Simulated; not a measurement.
**Ga$_{16}$HO$_{24}$ (cell with a defect): density, localisation and related maps**

Input file:

```
crystal:
  lattice:
    - [0.0, 5.8400300424, 4.5408731728]
    - [-5.0576143756, -2.9200150212, 4.5408731728]
    - [5.0576143756, -2.9200150212, 4.5408731728]
  atoms:
    - { symbol: Ga, position: [0.8558438245, 0.8558438245, 0.8558438245], spin: 0.111 }
    - { symbol: Ga, position: [0.8558438245, 0.3558438245, 0.3558438245] }
    - { symbol: Ga, position: [0.3558438245, 0.3558438245, 0.8558438245] }
    - { symbol: Ga, position: [0.3558438245, 0.8558438245, 0.3558438245] }
    - { symbol: Ga, position: [0.6441561755, 0.6441561755, 0.6441561755] }
    - { symbol: Ga, position: [0.6441561755, 0.1441561755, 0.1441561755] }
    - { symbol: Ga, position: [0.1441561755, 0.1441561755, 0.6441561755] }
    - { symbol: Ga, position: [0.1441561755, 0.6441561755, 0.1441561755] }
    - { symbol: Ga, position: [0.1441561755, 0.1441561755, 0.1441561755], spin: 0.111 }
    - { symbol: Ga, position: [0.1441561755, 0.6441561755, 0.6441561755] }
    - { symbol: Ga, position: [0.6441561755, 0.6441561755, 0.1441561755] }
    - { symbol: Ga, position: [0.6441561755, 0.1441561755, 0.6441561755] }
    - { symbol: Ga, position: [0.3558438245, 0.3558438245, 0.3558438245] }
    - { symbol: Ga, position: [0.3558438245, 0.8558438245, 0.8558438245] }
    - { symbol: Ga, position: [0.8558438245, 0.8558438245, 0.3558438245] }
    - { symbol: Ga, position: [0.8558438245, 0.3558438245, 0.8558438245] }
    - { symbol: O, position: [0.5984364493, 0.25, 0.4015635507] }
    - { symbol: O, position: [0.5984364493, 0.75, 0.9015635507] }
    - { symbol: O, position: [0.0984364493, 0.75, 0.4015635507] }
    - { symbol: O, position: [0.0984364493, 0.25, 0.9015635507], spin: 0.111 }
    - { symbol: O, position: [0.25, 0.4015635507, 0.5984364493] }
    - { symbol: O, position: [0.25, 0.9015635507, 0.0984364493], spin: 0.111 }
    - { symbol: O, position: [0.75, 0.9015635507, 0.5984364493] }
    - { symbol: O, position: [0.75, 0.4015635507, 0.0984364493] }
    - { symbol: O, position: [0.4015635507, 0.5984364493, 0.25] }
    - { symbol: O, position: [0.4015635507, 0.0984364493, 0.75] }
    - { symbol: O, position: [0.9015635507, 0.0984364493, 0.25], spin: 0.111 }
    - { symbol: O, position: [0.9015635507, 0.5984364493, 0.75] }
    - { symbol: O, position: [0.4015635507, 0.75, 0.5984364493] }
    - { symbol: O, position: [0.4015635507, 0.25, 0.0984364493] }
    - { symbol: O, position: [0.9015635507, 0.25, 0.5984364493] }
    - { symbol: O, position: [0.9015635507, 0.75, 0.0984364493], spin: 0.111 }
    - { symbol: O, position: [0.5984364493, 0.4015635507, 0.75] }
    - { symbol: O, position: [0.5984364493, 0.9015635507, 0.25] }
    - { symbol: O, position: [0.0984364493, 0.9015635507, 0.75], spin: 0.111 }
    - { symbol: O, position: [0.0984364493, 0.4015635507, 0.25] }
    - { symbol: O, position: [0.75, 0.5984364493, 0.4015635507] }
    - { symbol: O, position: [0.75, 0.0984364493, 0.9015635507], spin: 0.111 }
    - { symbol: O, position: [0.25, 0.0984364493, 0.4015635507] }
    - { symbol: O, position: [0.25, 0.5984364493, 0.9015635507] }
    - { symbol: H, position: [0.0, 0.0, 0.0], spin: 0.111 }
  host:
    lattice:
      - [2.5288071878, 1.4600075106, 4.5408731728]
      - [-2.5288071878, 1.4600075106, 4.5408731728]
      - [0.0, -2.9200150212, 4.5408731728]
    atoms:
      - { symbol: Ga, position: [0.8558438245, 0.8558438245, 0.8558438245] }
      - { symbol: Ga, position: [0.6441561755, 0.6441561755, 0.6441561755] }
      - { symbol: Ga, position: [0.1441561755, 0.1441561755, 0.1441561755] }
      - { symbol: Ga, position: [0.3558438245, 0.3558438245, 0.3558438245] }
      - { symbol: O, position: [0.75, 0.4468728986, 0.0531271014] }
      - { symbol: O, position: [0.4468728986, 0.0531271014, 0.75] }
      - { symbol: O, position: [0.0531271014, 0.75, 0.4468728986] }
      - { symbol: O, position: [0.25, 0.5531271014, 0.9468728986] }
      - { symbol: O, position: [0.9468728986, 0.25, 0.5531271014] }
      - { symbol: O, position: [0.5531271014, 0.9468728986, 0.25] }
basis:
  ecutwfc: 420
  xc_grid: 2
kpoints:
  mp_grid: { grid: [2, 2, 2], shift: [0.5, 0.5, 0.5] }
hamiltonian:
  xc: pbe
scf:
  occupations: { method: gaussian, width: 0.01 }
output:
  forces: true
  stress: false
  eigenvalues: true
  populations: true
  charged_corrections:
    defect_position: [0.0, 0.0, 0.0]
    epsilon: [[14.0148, 0.0, 0.0], [0.0, 14.0148, 0.0], [0.0, 0.0, 21.0877]]
  write_density: true
  write_potential: true
  elf: true
  volumetric_format: npy
magnetization:
  spin_polarized: true
relax:
  adjacent_minimum: "off"
  f_tol: 0.025
  max_steps: 45
```

Launched as:

```sh
dft run input.yaml --threads 4 --pin off --max-ram 10240MiB --backend cpu --events-out ev --progress --plain --runs-dir out
```

The fields are those of the run's last geometry, not of the input's.

Spin-polarised.

Level of theory: DFT PBE, scalar-relativistic, plane waves, PAW.

Core electrons are frozen (PAW), and the valence fields are smoothed inside the atomic spheres.

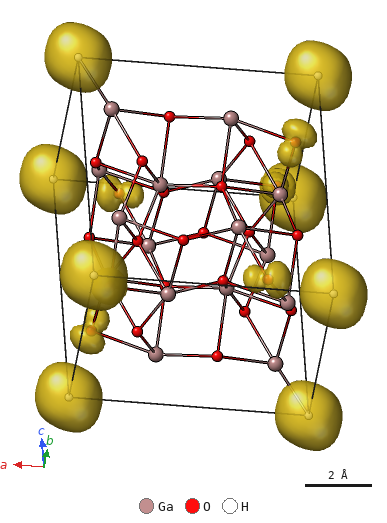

Figure 1. Isosurfaces of the magnetisation density (up minus down) at +0.02 (yellow) and −0.02 e/Å³ (cyan), seen at an oblique angle. Sticks mark near contacts.

Q: Describe the spin distribution.

A: The largest spin moments sit on H: +0.5 μB in one cell of 41 atoms, with smaller moments on other sites: O (up to +0.06 μB): with much of the spin spread outside that site. The cell of the calculation (41 atoms) carries 1.0 μB of net spin moment. Only one sign reaches the isovalue.

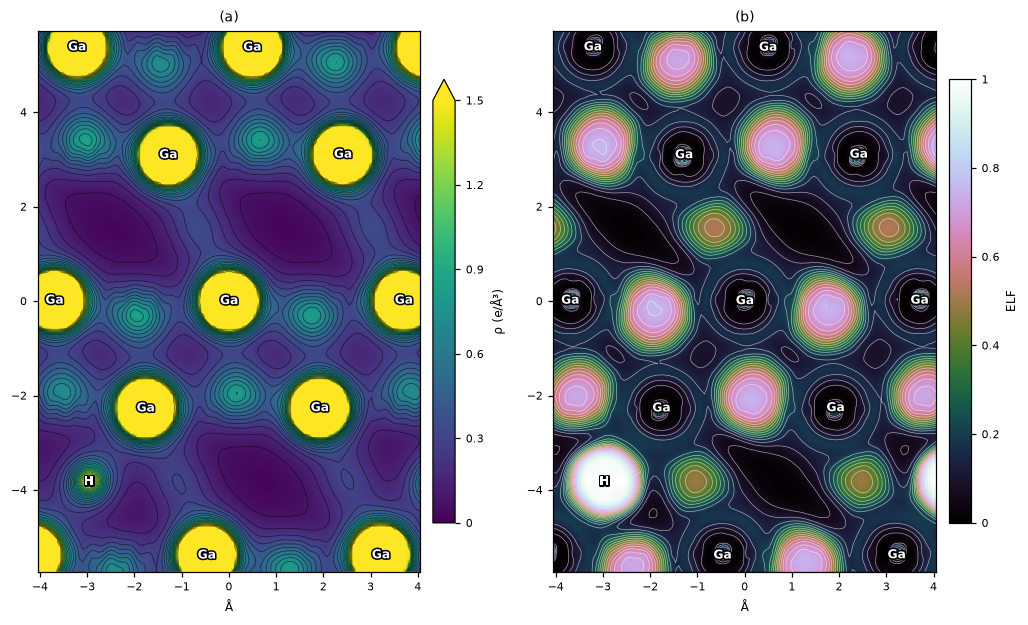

Figure 2. (a) valence charge density (pseudo); (b) ELF on the (011̄) plane of the calculation cell.

Q: Read the bonding off the picture.

A:
- The section cuts through Ga and H sites.
- Atoms just off the plane (O, 0.8 Å away) can leave unmarked features too.
- Ga–H (1.97 Å): ρ at the midpoint is about 0.35 e/Å³; the ELF climbs to about 1 towards the hydrogen.
- Between the atoms the lowest density in this plane is 0.03 e/Å³.

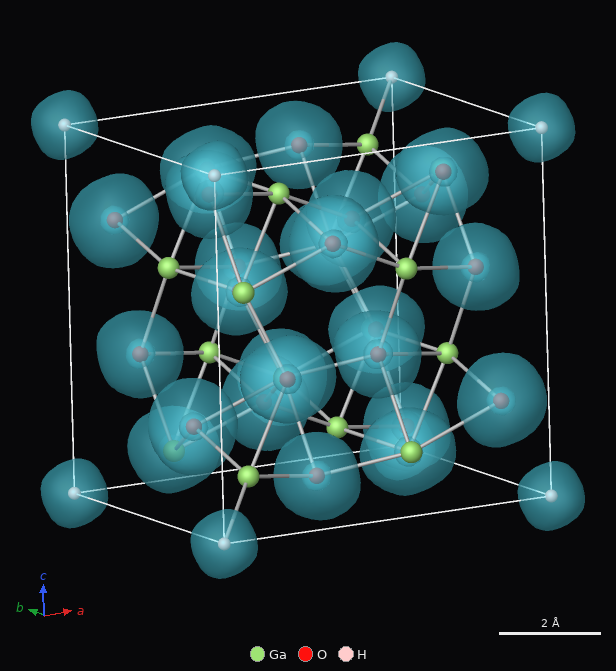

Figure 3. Isosurface of the ELF at 0.6 (cyan), seen slightly off an axis. Core shells and regions of very low density are left out. Sticks mark near contacts.

Q: What do the ELF domains correspond to?

A: The surface consists of one region around a hydrogen nucleus and 24 regions wrapped around O (the valence shell of each), counted in one cell of 41 atoms. Any copies at cell faces, edges or corners count once.


Ga–O (1.94 Å): the ELF peaks at about 0.85 in the valence shell of O, 0.6 Å from its nucleus, and is about 0.35 at the midpoint.

Q: Does the calculation make it a metal, or give it a gap?

A: It is gapped, with a Kohn–Sham gap of 1.5 eV on the k-point mesh, an upper bound to the gap of this method.

Timing: the PBE relaxation behind this (41 atoms in its input) took 43 s of wall time on 4 threads of Intel Xeon Platinum 8375C (Ice Lake), with a peak memory of 1.7 GiB. The machine was shared with other jobs. The program was a development build.
